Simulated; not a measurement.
System: TePt, space group R-3m, 4 atoms in the cell.

```cif
data_structure
_symmetry_space_group_name_H-M 'R-3m:H'
_symmetry_Int_Tables_number 166
_cell_length_a 3.9663
_cell_length_b 3.9663
_cell_length_c 20.1560
_cell_angle_alpha 90.000
_cell_angle_beta 90.000
_cell_angle_gamma 120.000
_cell_volume 274.60
loop_
_atom_site_label
_atom_site_type_symbol
_atom_site_symmetry_multiplicity
_atom_site_Wyckoff_symbol
_atom_site_fract_x
_atom_site_fract_y
_atom_site_fract_z
_atom_site_occupancy
Te1 Te 6 c 0.66667 0.33333 0.93112 1
Pt1 Pt 6 c 0.00000 0.00000 0.86991 1
```

DFT, PBE, plane waves, PAW, no spin polarisation, 8×8×8 k mesh, 420 eV cutoff, Fermi-Dirac smearing of 0.02 eV.

What does the calculation give for the electronic structure? The path is Γ–T–H2|H0–L–Γ–S0|S2–F–Γ.

A metal: 4 bands cross the Fermi level along this path. Bands cross the Fermi level on Γ–T, T–H2, H0–L, L–Γ, Γ–S0 and F–Γ, and not on S2–F. At Γ the nearest levels lie 1.75 eV below and 0.68 eV above the Fermi level.

Spin-orbit coupling is left out, which matters for Pt.

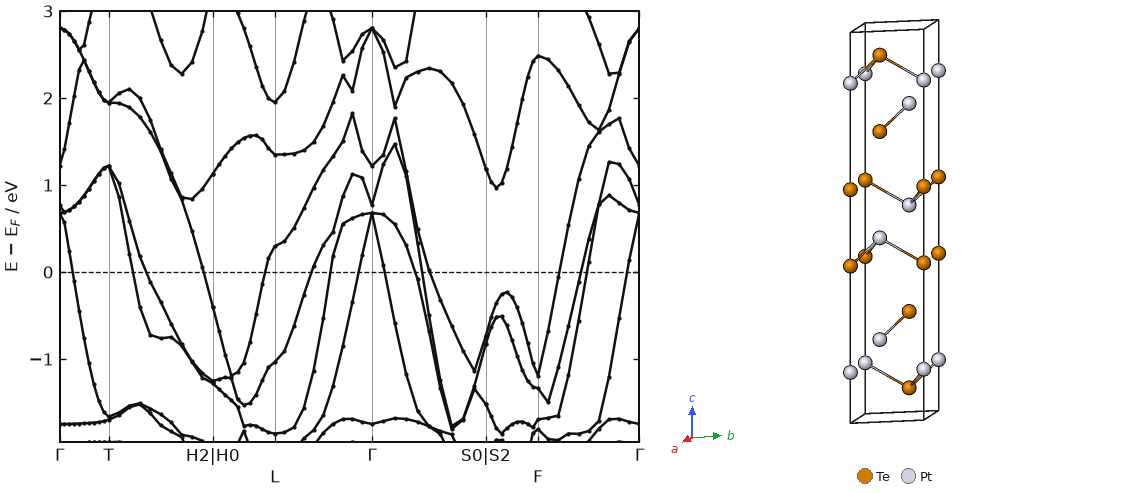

Band structure, beside the structure. Energies are counted from the Fermi level.

The PBE band structure behind this (4 atoms in its input) took 10 s on 2 threads of Arm Neoverse V2. Command: `dft run input.yaml --threads 2 --pin off --max-ram 2211MiB --backend cpu --events-out ev --progress --plain --runs-dir out`. The host was shared, so the time is rough. The program was a development build.
